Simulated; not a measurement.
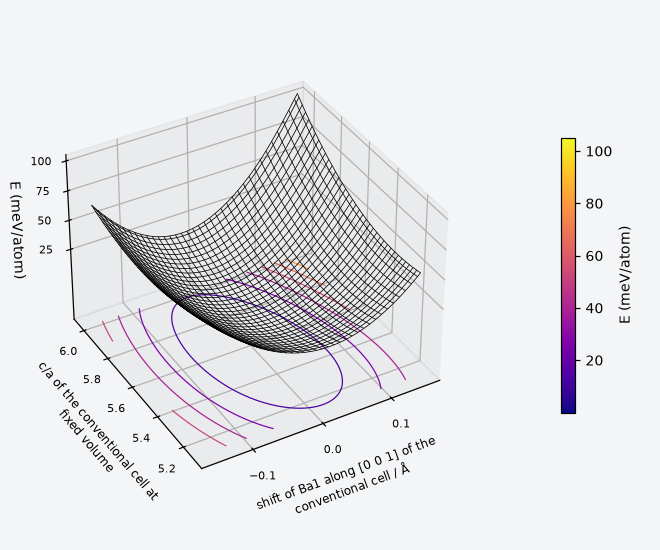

Energy landscape of Ba2NCl (R-3m, No. 166; 4 atoms in the cell). The energy is mapped over a free internal coordinate and the cell. The first coordinate is: shift of Ba1 along [0 0 1] of the conventional cell, Cartesian (0 0 1), its symmetry partners moved as symmetry demands (measured in the relaxed cell); the second: c/a of the conventional cell at fixed volume. Nothing is relaxed (all other coordinates fixed). The scan uses a 7 × 7 grid. Points are written as (first, second). Energies: meV/atom, counted from the lowest grid point. These are results of an electronic-structure code, DFT PBE, scalar-relativistic, plane waves, PAW, not measurements. Settings: cutoff 520 eV, k-mesh 9×9×9, gaussian smearing 0.05 eV, no spin polarisation.

In the figure: a relief with its contours projected below. Between grid points the surface is interpolated. 

### What does the map say about the system?

The lowest grid point is at (0.00 Å, 5.573). It is the only kind of minimum in the scanned range. The highest grid point, (0.15 Å, 6.019), lies 105 meV/atom above the lowest. Round the minimum the valley is somewhat tilted: raising the first coordinate shifts the best value of the second coordinate downwards (coupling k₁₂/√(k₁₁k₂₂) about 0.3). The gap on the k-mesh is 1.2 eV at the lowest point and runs from 0.7 to 1.4 eV over the map.

The values on the grid:

```tsv
second ↓, first →	−0.15	−0.10	−0.05	0.00	0.05	0.10	0.15
6.019	66	35	20	19	33	62	105
5.871	60	28	11	8	20	45	85
5.722	56	25	7	2	11	33	69
5.573	56	25	6	0	6	26	58
5.425	59	29	10	2	6	23	52
5.276	66	36	17	8	11	25	50
5.128	75	47	27	18	19	31	53
```

The input of one point:

```yaml
crystal:
  lattice:
    - [2.0613928778, 1.1901457329, 7.6594033002]
    - [-2.0613928778, 1.1901457329, 7.6594033002]
    - [0.0, -2.3802914658, 7.6594033002]
  atoms:
    - { symbol: Ba, position: [0.2309281092, 0.2309281092, 0.2309281092] }
    - { symbol: Ba, position: [0.7690718908, 0.7690718908, 0.7690718908] }
    - { symbol: "N", position: [0.5, 0.5, 0.5] }
    - { symbol: Cl, position: [0.0, 0.0, 0.0] }
basis:
  ecutwfc: 520.0
kpoints:
  mp_grid: { grid: [9, 9, 9] }
hamiltonian:
  xc: pbe
scf:
  occupations: { method: gaussian, width: 0.05 }
output:
  forces: true
  stress: true
  eigenvalues: true
  write_density: true
  write_potential: true
  elf: true
  volumetric_format: npy
```

The whole map (49 points run) took 12 min on 1 thread of Arm Neoverse V2, on a shared host.
